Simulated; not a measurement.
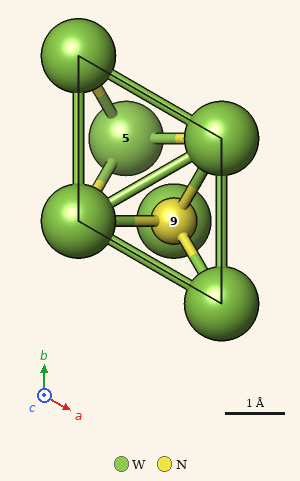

A crystal of W2N (P-3m1): the cell is strained along x and oppositely along y, with the atoms kept at their fractional coordinates. x, y and z are the Cartesian axes of the input. The picture shows the reference cell. The picture is a ball-and-stick view of the cell of the calculation, seen along the c axis.

Theory: DFT PBEsol, scalar-relativistic, plane waves, PAW. (plane-wave cutoff 420 eV; k-point mesh 18 × 18 × 4; occupations gaussian; smearing width 0.15 eV; no spin polarisation). Energies (free energies at the smearing named) are counted from the relaxed crystal.

```xyz
9
Lattice="2.8025 0.0000 0.0000 -1.4012 2.4270 0.0000 0.0000 0.0000 17.4517" Properties=species:S:1:pos:R:3 pbc="T T T"
W    -1.4012    2.4270    1.3251
W     2.8025    0.0000   16.1266
W     0.0000    1.6180    4.5814
W     1.4012    0.8090   12.8703
W     0.0000    1.6180    7.2879
W     1.4012    0.8090   10.1637
N    -1.4012    2.4270    8.7258
N     0.0000    1.6180    2.6297
N     1.4012    0.8090   14.8220
```

Give the energy at each point (the strain: −0.040, −0.030, −0.020, 0.000, 0.010, 0.020, 0.030, 0.040).

| strain | energy change (meV/atom) |
| --- | --- |
| −0.040 | 23.0 |
| −0.030 | 12.6 |
| −0.020 | 5.6 |
| 0.000 | 0.0 |
| 0.010 | 1.3 |
| 0.020 | 5.2 |
| 0.030 | 11.4 |
| 0.040 | 20.0 |

Of the computed points the lowest is at the strain 0.00, 0.0 meV/atom. At the ends of the scan the energy is 23.0 meV/atom (−0.04) and 20.0 meV/atom (0.04). The curvature at zero strain, (1/V) d²E/dε², is about 330 GPa; it is C₁₁ + C₂₂ − 2C₁₂ with clamped ions. The distortion takes the space group from P-3m1 to C2/m. At the strain −0.04 the cell of the drawing goes a 2.802 → 2.690 Å, b 2.802 → 2.860 Å, γ 120.0° → 118.1°.

Run times: 8 of the runs behind this (PBEsol single point; inputs of 9 atoms) took 33 to 38 s of wall time each (median 37 s), on 2 threads of Intel Xeon 6975P-C (Granite Rapids) or Intel Xeon Platinum 8375C (Ice Lake). Launch command: `dft run input.yaml --threads 2 --pin off --max-ram 5120MiB --backend cpu --events-out ev --progress --plain --runs-dir out`. The hosts were shared with other jobs. The program was a development build.
